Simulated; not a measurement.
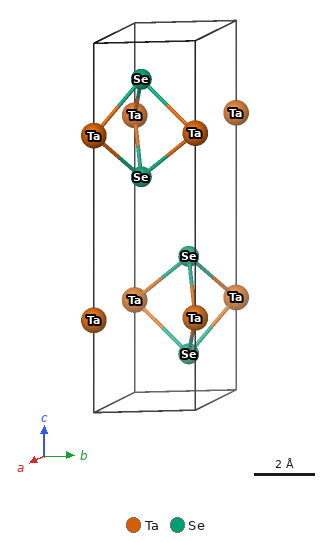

Figure 1. The starting structure (ball-and-stick view of the cell of the calculation, seen slightly off an axis). An atom can appear more than once, as a periodic image. Near neighbours in the periodic cell (some may lie outside the picture): Ta has 6 Se at 2.60 Å; Se has 3 Ta at 2.60 Å.

# Geometry relaxation of TaSe$_{2}$ (part 1 of 2)

System: TaSe$_{2}$ (6 atoms in the cell).
Method: DFT PBE, scalar-relativistic, plane waves, PAW, spin-polarised.

The structure derives from an entry of the Crystallography Open Database.

The input
```yaml
crystal:
  lattice:
    - [3.4300012444, 0.0, 0.0]
    - [-1.7150006222, 2.9704682127, 0.0]
    - [0.0, 0.0, 12.7100000141]
  atoms:
    - { symbol: Ta, position: [0.0, 0.0, 0.25], spin: 0.05 }
    - { symbol: Ta, position: [0.0, 0.0, 0.75], spin: 0.05 }
    - { symbol: Se, position: [0.3333333333, 0.6666666667, 0.118] }
    - { symbol: Se, position: [0.6666666667, 0.3333333333, 0.618] }
    - { symbol: Se, position: [0.3333333333, 0.6666666667, 0.382] }
    - { symbol: Se, position: [0.6666666667, 0.3333333333, 0.882] }
basis:
  ecutwfc: 420
  ecutrho_ratio: 4
kpoints:
  mp_grid: { grid: [8, 8, 2] }
hamiltonian:
  xc: pbe
scf:
  occupations: { method: gaussian, width: 0.05 }
  lower_state_search: "off"
output:
  forces: true
  stress: true
  eigenvalues: true
  populations: true
magnetization:
  spin_polarized: true
relax:
  f_tol: 0.015
  max_steps: 40
  cell: { stress_tol: 0.15, fix: [volume] }
checkpoint:
  read: start.run
  write: ck
  compress: false
  write_wavefunctions: false
  write_every: 100000
```

Command:
```bash
dft run input.yaml --threads 4 --pin off --max-ram 8192MiB --backend cpu --events-out ev --progress --plain --runs-dir out
```

The program's output
```
Warning: checkpoint.read: spin seed differs: saved 8c9145bbfae0…, current b88ea0f05a6e…; the loaded state replaces the seed-built initial guess (but the starting_ns of a DFT+U solve that opens without the state's occupation matrices), so the run may converge into the producing seed's basin, or, where the symmetry group that follows from this deck's starting moments and starting_ns does not hold the saved magnetisation, lose that magnetisation at its first build. Where atoms have moved since the state was saved, this difference can also decide whether moments are moved with them. A self-consistent run of this deck without the state starts from its starting moments and, under a DFT+U term, its starting_ns
Engine: dft, aarch64-unknown-linux-gnu
Pseudopotentials: kind: paw
Pseudopotential: Ta, paw, valence charge 13, recommended cutoff 420 eV (normal), Ta.paw
Pseudopotential: Se, paw, valence charge 16, recommended cutoff 420 eV (normal), Se.paw
Functional definition: PBE
  parameter kappa = 0.804
  parameter beta = 0.06672455060314922
  exchange = pbe_x(kappa = kappa, mu = beta*pi^2/3)
  correlation = pbe_c(beta = beta)
Crystal: 6 atoms, lattice volume = 129.498 Å³
Basis set: ecut = 420 eV, 2515 PW (Γ), exchange–correlation on 48×48×180 points (8 copies of the dense FFT grid, shifted against one another)
Bands: 55, of which v1, the nominal top of the filled ones, is band 45 counted from 1 (44 counted from 0)
Symmetry: 24 space group operations
Space group: P63/mmc (ITA 194), of the structure as read, at distance tolerance 5.1e-5 Å
Magnetic group: BNS 194.263 (UNI 1493), of the structure as read, at distance tolerance 5.1e-5 Å
k-points: 20 of 128
Non-local potential: Ta, projectors of the file, l = 0: 3, l = 1: 2, l = 2: 2, l = 3: 1
Non-local potential: Se, projectors of the file, l = 0: 2, l = 1: 2, l = 2: 3, l = 3: 1
PAW form: soft (Blöchl's): semilocal exchange-correlation on the pseudo side does not see the compensation charge
PAW one-centre angular grid: Ta, 590 points (default); XC on 64 Gauss nodes
PAW one-centre angular grid: Se, 590 points (default); XC on 64 Gauss nodes
Initial density: read from a saved state, or passed on in memory by an earlier SCF of this step, an earlier step, the calling program or the single point that the run made first
Stability of the state it starts from, as read at its close in the collinear treatment: not read negative (Ritz values of 1 − χ₀K, real part plus size of imaginary part, from 0.086 to 0.11, by its mixing steps under the symmetry group of the SCF that read it); its run was given moments
Starting moments: Σ|m| = 0.1 μB on 2 of 6 sites; this step starts from the density that it was given
Initial wavefunctions: pseudopotential atomic-orbital guess
Functional: x = pbe(κ = 0.804, μ = 0.2195149727645171), c = pbe(β = 0.06672455060314922)
iter 1 solved again at ethr=1.24e-8 eV; its pass at ethr=3.10e-3 eV (dr2=1.12e-5 eV) is discarded
SCF iter   1: F=—  HF=-41745.630525 eV  |F-HF|=—  |Δ(HF+E_count)|=         —  Δρ=3.79e-7 (↑3.43e-7 ↓3.79e-7)  dr2=7.25e-10  dr2_m=8.41e-12  M=0.000 μB ∫|m|=0.000 μB  β_m=0.30  ethr=1.24e-8  ⟨swp⟩=3.9  Hψ=15444  notcnv=0
preconditioner: auto → Kerker (q_TF=auto, 2.568 Å⁻¹)  [metal: Δε(μ)=0.038 eV  Ē_g=8.659 eV  σ=0.050 eV  W_gap=0.40  n_scr=40 (ndim 8)  ℏωp=19.0 eV  f_vac=0.031  D(μ)=5.98/eV (n_scr^D=52)]
spin=Collinear: Kerker preconditioning applied to the charge; magnetization (m = ρ↑ − ρ↓) channel mixes plain (no charge-response kernel on spin).
SCF iter   2: F=-41745.630525 eV  HF=-41745.630525 eV  |F-HF|=2.33e-10  |Δ(HF+E_count)|=   5.62e-9  Δρ=2.76e-7 (↑2.52e-7 ↓2.76e-7)  dr2=4.04e-10  dr2_m=8.05e-12  M=0.000 μB ∫|m|=0.000 μB  ethr=1.00e-12  ⟨swp⟩=6.1  Hψ=7346  notcnv=0
WARN: the starting moments were not kept: the SCF closed with an absolute magnetisation of 2.3e-4 μB, where they sum to 0.1 μB in size (2 sites). That is at most 0.1 of that sum. Measured as dr2_m measures the in/out step, that magnetisation stands 3.5e-9 eV from none, at or under the dr2_threshold of 1.0e-7 eV: it is no larger than a step whose dr2_m would equal this threshold. The system may hold no moment; this SCF shows only that its start led to no more than that. This SCF took its magnetisation from a saved state (the deck's checkpoint.read, a session's seed or a resume), or from the single point or search that the run made first, and not from the starting moments. Where the run's atoms have moved since that state, how it is taken is a key of its own (checkpoint.density_extrapolation: follow_atoms, where typed, takes the whole of its magnetisation to them with its atoms, but for some exceptions; the density_extrapolation keyword of a session's seed is the same key). To be rid of a resumed run's state, run its deck in a fresh run directory. To be rid of the state of a single point that the run made first, give starting moments in the input or, where a deck that gives them still makes one, type scf.lower_state_search: off. To try another start, run it without that state.
SCF 1 converged in 2 iterations: F = -41745.630525 eV  dr2 = 4.04e-10
  greatest PAW one-centre occupation: 1.000 electrons in one spin orbital (limit 2), on the Se atom at site 5 (counted from 0), in its partial waves of l = 2
relax step   1: F+E_penalty+E_count = -41745.63052547 eV  Δ(F+E_penalty+E_count) = +0.000e0 eV  max|allowed force component| = 9.231e-2 eV/Å  Δτ_max = 0.0000 Å  P = +3.073 GPa  Ω = 129.498 Å³  fix = [volume]  reactions: volume +3.073 GPa  (2 SCF iters, dr2 threshold 1.00e-7 eV, accepted)
Initial density: handed on by an earlier stage of this run
Initial wavefunctions: those handed on with the density
iter 1 solved again at ethr=3.84e-6 eV; its pass at ethr=3.10e-3 eV (dr2=3.45e-3 eV) is discarded
SCF iter   1: F=—  HF=-41745.629261 eV  |F-HF|=—  |Δ(HF+E_count)|=         —  Δρ=9.94e-4 (↑9.94e-4 ↓9.94e-4)  dr2=3.36e-3  dr2_m=2.47e-9  M=0.000 μB ∫|m|=0.000 μB  β_m=0.30  ethr=3.84e-6  ⟨swp⟩=2.0  Hψ=7978  notcnv=0
preconditioner: auto → Resta (q_TF=auto, 2.568 Å⁻¹)  ε∞=5.9  [insulator: Δε(μ)=0.057 eV  Ē_g=8.609 eV  σ=0.050 eV  W_gap=0.58  n_scr=40 (ndim 8)  ℏωp=19.0 eV  f_vac=0.026  D(μ)=5.13/eV (n_scr^D=52)  ε∞_Penn≈5.9]
spin=Collinear: Resta preconditioning applied to the charge; magnetization (m = ρ↑ − ρ↓) channel mixes plain (no charge-response kernel on spin).
SCF iter   2: F=—  HF=-41745.628520 eV  |F-HF|=—  |Δ(HF+E_count)|=   7.41e-4  Δρ=6.78e-4 (↑6.78e-4 ↓6.78e-4)  dr2=1.57e-3  dr2_m=1.41e-9  M=0.000 μB ∫|m|=0.000 μB  β_m=0.61  ethr=3.74e-6  ⟨swp⟩=1.0  Hψ=2200  notcnv=0
SCF iter   3: F=—  HF=-41745.627960 eV  |F-HF|=—  |Δ(HF+E_count)|=   5.60e-4  Δρ=7.43e-5 (↑7.43e-5 ↓7.43e-5)  dr2=3.87e-5  dr2_m=1.03e-10  M=0.000 μB ∫|m|=0.000 μB  β_m=0.80  ethr=1.75e-6  ⟨swp⟩=2.0  Hψ=3872  notcnv=0
SCF iter   4: F=—  HF=-41745.627980 eV  |F-HF|=—  |Δ(HF+E_count)|=   2.03e-5  Δρ=3.94e-5 (↑3.92e-5 ↓3.94e-5)  dr2=1.81e-5  dr2_m=4.29e-11  M=0.000 μB ∫|m|=0.000 μB  β_m=0.81  ethr=4.30e-8  ⟨swp⟩=2.2  Hψ=3020  notcnv=0
SCF iter   5: F=—  HF=-41745.627978 eV  |F-HF|=—  |Δ(HF+E_count)|=   1.72e-6  Δρ=8.97e-6 (↑8.97e-6 ↓8.91e-6)  dr2=6.03e-7  dr2_m=2.67e-11  M=0.000 μB ∫|m|=0.000 μB  β_m=0.84  ethr=2.01e-8  ⟨swp⟩=2.0  Hψ=2806  notcnv=0
SCF iter   6: F=-41745.627978 eV  HF=-41745.627979 eV  |F-HF|=4.31e-8  |Δ(HF+E_count)|=   2.60e-7  Δρ=3.70e-6 (↑3.68e-6 ↓3.70e-6)  dr2=1.41e-7  dr2_m=1.89e-11  M=0.000 μB ∫|m|=0.000 μB  ethr=5.92e-10  ⟨swp⟩=5.0  Hψ=8377  notcnv=0
the starting moments were not kept: the SCF closed with an absolute magnetisation of 8.5e-5 μB, where they sum to 0.1 μB in size (2 sites). That is at most 0.1 of that sum. Measured as dr2_m measures the in/out step, that magnetisation stands 4.7e-10 eV from none, at or under the dr2_threshold of 5.3e-7 eV: it is no larger than a step whose dr2_m would equal this threshold.
SCF 2 converged in 6 iterations: F = -41745.627978 eV  dr2 = 1.41e-7
relax step   2: F+E_penalty+E_count = -41745.62797849 eV  Δ(F+E_penalty+E_count) = +2.547e-3 eV  max|allowed force component| = 1.713e-1 eV/Å  Δτ_max = 0.0180 Å  P = +1.856 GPa  Ω = 129.498 Å³  energy of the carried Pulay correction = +7.233e-18 eV  fix = [volume]  (6 SCF iters, dr2 threshold 5.33e-7 eV, rejected (line search))
iter 1 solved again at ethr=1.33e-6 eV; its pass at ethr=3.10e-3 eV (dr2=1.20e-3 eV) is discarded
SCF iter   1: F=—  HF=-41745.632080 eV  |F-HF|=—  |Δ(HF+E_count)|=         —  Δρ=5.54e-4 (↑5.54e-4 ↓5.54e-4)  dr2=1.14e-3  dr2_m=4.70e-10  M=0.000 μB ∫|m|=0.000 μB  β_m=0.30  ethr=1.33e-6  ⟨swp⟩=2.0  Hψ=7566  notcnv=0
preconditioner: auto → Kerker (q_TF=auto, 2.568 Å⁻¹)  [metal: Δε(μ)=0.045 eV  Ē_g=8.634 eV  σ=0.050 eV  W_gap=0.46  n_scr=40 (ndim 8)  ℏωp=19.0 eV  f_vac=0.028  D(μ)=5.76/eV (n_scr^D=52)]
spin=Collinear: Kerker preconditioning applied to the charge; magnetization (m = ρ↑ − ρ↓) channel mixes plain (no charge-response kernel on spin).
SCF iter   2: F=—  HF=-41745.631871 eV  |F-HF|=—  |Δ(HF+E_count)|=   2.09e-4  Δρ=3.94e-4 (↑3.94e-4 ↓3.94e-4)  dr2=6.26e-4  dr2_m=2.63e-10  M=0.000 μB ∫|m|=0.000 μB  β_m=0.65  ethr=1.27e-6  ⟨swp⟩=1.0  Hψ=2200  notcnv=0
SCF iter   3: F=—  HF=-41745.631664 eV  |F-HF|=—  |Δ(HF+E_count)|=   2.07e-4  Δρ=5.32e-5 (↑5.32e-5 ↓5.32e-5)  dr2=2.66e-5  dr2_m=5.26e-12  M=0.000 μB ∫|m|=0.000 μB  β_m=0.82  ethr=6.96e-7  ⟨swp⟩=2.0  Hψ=3596  notcnv=0
SCF iter   4: F=—  HF=-41745.631659 eV  |F-HF|=—  |Δ(HF+E_count)|=   5.02e-6  Δρ=1.78e-5 (↑1.78e-5 ↓1.78e-5)  dr2=4.04e-6  dr2_m=1.79e-12  M=0.000 μB ∫|m|=0.000 μB  β_m=0.80  ethr=2.96e-8  ⟨swp⟩=2.6  Hψ=3526  notcnv=0
SCF iter   5: F=—  HF=-41745.631661 eV  |F-HF|=—  |Δ(HF+E_count)|=   1.56e-6  Δρ=9.09e-6 (↑9.09e-6 ↓9.07e-6)  dr2=1.80e-6  dr2_m=1.38e-12  M=0.000 μB ∫|m|=0.000 μB  β_m=0.85  ethr=4.49e-9  ⟨swp⟩=2.0  Hψ=3914  notcnv=0
SCF iter   6: F=—  HF=-41745.631661 eV  |F-HF|=—  |Δ(HF+E_count)|=   1.28e-7  Δρ=5.23e-6 (↑5.22e-6 ↓5.23e-6)  dr2=3.52e-7  dr2_m=1.18e-12  M=0.000 μB ∫|m|=0.000 μB  β_m=0.92  ethr=2.00e-9  ⟨swp⟩=2.4  Hψ=3271  notcnv=0
SCF iter   7: F=—  HF=-41745.631661 eV  |F-HF|=—  |Δ(HF+E_count)|=   7.25e-8  Δρ=1.76e-6 (↑1.76e-6 ↓1.74e-6)  dr2=4.88e-8  dr2_m=9.22e-13  M=0.000 μB ∫|m|=0.000 μB  β_m=0.96  ethr=3.91e-10  ⟨swp⟩=2.0  Hψ=2874  notcnv=0
SCF iter   8: F=—  HF=-41745.631661 eV  |F-HF|=—  |Δ(HF+E_count)|=   8.58e-9  Δρ=6.87e-7 (↑6.87e-7 ↓6.86e-7)  dr2=3.43e-9  dr2_m=7.49e-13  M=0.000 μB ∫|m|=0.000 μB  β_m=0.98  ethr=5.42e-11  ⟨swp⟩=2.0  Hψ=2764  notcnv=0
SCF iter   9: F=-41745.631661 eV  HF=-41745.631661 eV  |F-HF|=3.93e-10  |Δ(HF+E_count)|=   2.41e-9  Δρ=2.24e-7 (↑2.24e-7 ↓2.15e-7)  dr2=3.51e-10  dr2_m=6.24e-13  M=0.000 μB ∫|m|=0.000 μB  ethr=1.00e-12  ⟨swp⟩=2.7  Hψ=7884  notcnv=0
the starting moments were not kept: the SCF closed with an absolute magnetisation of 4.7e-5 μB, where they sum to 0.1 μB in size (2 sites). That is at most 0.1 of that sum. Measured as dr2_m measures the in/out step, that magnetisation stands 1.4e-10 eV from none, at or under the dr2_threshold of 5.4e-10 eV: it is no larger than a step whose dr2_m would equal this threshold.
SCF 3 converged in 9 iterations: F = -41745.631661 eV  dr2 = 3.51e-10
relax step   3: F+E_penalty+E_count = -41745.63166095 eV  Δ(F+E_penalty+E_count) = -1.135e-3 eV  max|allowed force component| = 5.761e-4 eV/Å  Δτ_max = 0.0078 Å  P = +2.565 GPa  Ω = 129.498 Å³  energy of the carried Pulay correction = +1.447e-17 eV  fix = [volume]  reactions: volume +2.565 GPa  (9 SCF iters, accepted)
Initial wavefunctions: pseudopotential atomic-orbital guess (no wavefunctions were taken with the density)
iter 1 solved again at ethr=1.38e-8 eV; its pass at ethr=3.10e-3 eV (dr2=1.24e-5 eV) is discarded
SCF iter   1: F=—  HF=-41745.631656 eV  |F-HF|=—  |Δ(HF+E_count)|=         —  Δρ=1.15e-6 (↑1.15e-6 ↓1.15e-6)  dr2=1.39e-9  dr2_m=5.89e-13  M=0.000 μB ∫|m|=0.000 μB  β_m=0.30  ethr=1.38e-8  ⟨swp⟩=3.7  Hψ=15112  notcnv=0
preconditioner: auto → Kerker (q_TF=auto, 2.568 Å⁻¹)  [metal: Δε(μ)=0.043 eV  Ē_g=8.636 eV  σ=0.050 eV  W_gap=0.45  n_scr=40 (ndim 8)  ℏωp=19.0 eV  f_vac=0.028  D(μ)=5.83/eV (n_scr^D=52)]
spin=Collinear: Kerker preconditioning applied to the charge; magnetization (m = ρ↑ − ρ↓) channel mixes plain (no charge-response kernel on spin).
SCF iter   2: F=—  HF=-41745.631655 eV  |F-HF|=—  |Δ(HF+E_count)|=   1.50e-6  Δρ=8.36e-7 (↑8.36e-7 ↓8.34e-7)  dr2=6.33e-10  dr2_m=6.03e-13  M=0.000 μB ∫|m|=0.000 μB  β_m=0.65  ethr=1.54e-12  ⟨swp⟩=3.0  Hψ=4554  notcnv=0
SCF iter   3: F=-41745.631655 eV  HF=-41745.631655 eV  |F-HF|=1.02e-10  |Δ(HF+E_count)|=   1.59e-9  Δρ=1.51e-7 (↑1.49e-7 ↓1.51e-7)  dr2=1.15e-10  dr2_m=5.14e-13  M=0.000 μB ∫|m|=0.000 μB  ethr=1.00e-12  ⟨swp⟩=5.9  Hψ=7463  notcnv=0
the starting moments were not kept: the SCF closed with an absolute magnetisation of 4.3e-5 μB, where they sum to 0.1 μB in size (2 sites). That is at most 0.1 of that sum. Measured as dr2_m measures the in/out step, that magnetisation stands 1.1e-10 eV from none, at or under the dr2_threshold of 5.4e-10 eV: it is no larger than a step whose dr2_m would equal this threshold.
SCF 4 converged in 3 iterations: F = -41745.631655 eV  dr2 = 1.15e-10
relax step   4: F+E_penalty+E_count = -41745.63165486 eV  Δ(F+E_penalty+E_count) = +6.090e-6 eV  max|allowed force component| = 5.734e-4 eV/Å  Δτ_max = 0.0000 Å  P = +2.565 GPa  Ω = 129.498 Å³  fix = [volume]  reactions: volume +2.565 GPa  stress off target by 6.84e-2 GPa on what of the cell is left free  SCF on the basis re-selected at this cell (its energy is not comparable with the rows above)  (3 SCF iters)
```

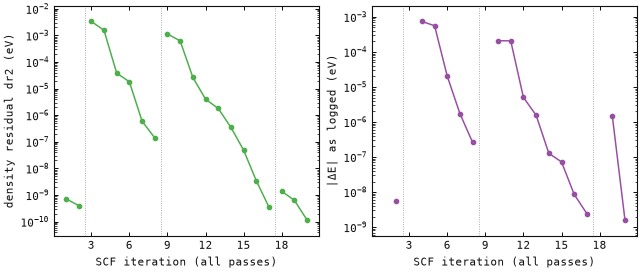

Figure 2. Convergence of the self-consistent field: density residual dr2 and size of the energy change against the SCF iteration. The dotted lines part the SCF passes of the relaxation: geometry steps, rejected trials and re-solves on a re-selected basis. The passes take 2, 6, 9 and 3 iterations.

The PBE fixed-volume relaxation behind this (6 atoms in its input) needed 13 s of wall time on 4 threads of Arm Neoverse V2, with a peak memory of 0.63 GiB. The host was shared, and the program was a development build.
